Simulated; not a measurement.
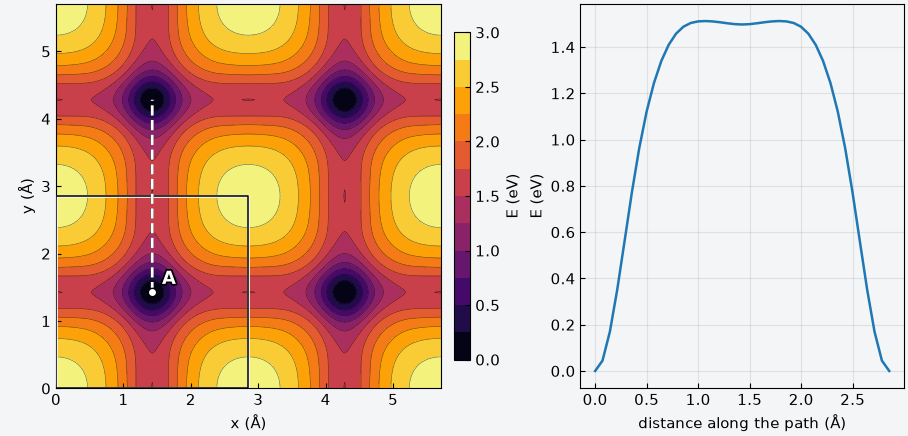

N on a W(100) slab cut from the Fm-3m phase, its upper half relaxed before the scan (12 atoms of substrate and one adsorbate in a 2 × 2 cell). 
- N is moved over the surface cell; relaxed at each place: the height of the adsorbate's atoms; substrate rigid; the origin of the map has the adsorbate above W9.
- Places are given modulo a cell vector. The map is drawn in real space over the plane of the surface.
- The scan uses a 6 × 6 grid; 10 points were computed and 26 follow by symmetry.
- Places are given in fractions of the 1 × 1 surface cell.
- Energies: eV, counted from the lowest grid point.
- All numbers below come from DFT PBE, scalar-relativistic, plane waves, PAW. Settings: cutoff 420 eV, k-mesh 5×5×1, gaussian smearing 0.1 eV, no spin polarisation.

In the figure: filled contours, a line along the lowest path, the outline of one cell of the 2 × 2 shown, the energy along the path at the right, the start A. Between grid points the surface is interpolated.

Q: Describe the path and its barrier.

A: The easiest path leads from the well at a fourfold hollow over a second-layer W atom, (3/6, 3/6) of the cell vectors to its copy one period on. Its highest point lies about 1.5 eV above the bottom of the first well on the interpolated surface, at about (0.50, 0.13) of the cell vectors. This is the barrier on the constrained surface; relaxing the other coordinates would change it.

PAW datasets: the set soft_1.

Time and hardware: the run behind this (13 atoms in its input) took 9.7 min of wall time on 4 threads of Arm Neoverse V2. Command: `dft run input.yaml --threads 4 --pin off --max-ram 12288MiB --backend cpu --events-out ev --progress --plain --runs-dir out`. The host was shared, so the time is rough. The program was a development build.
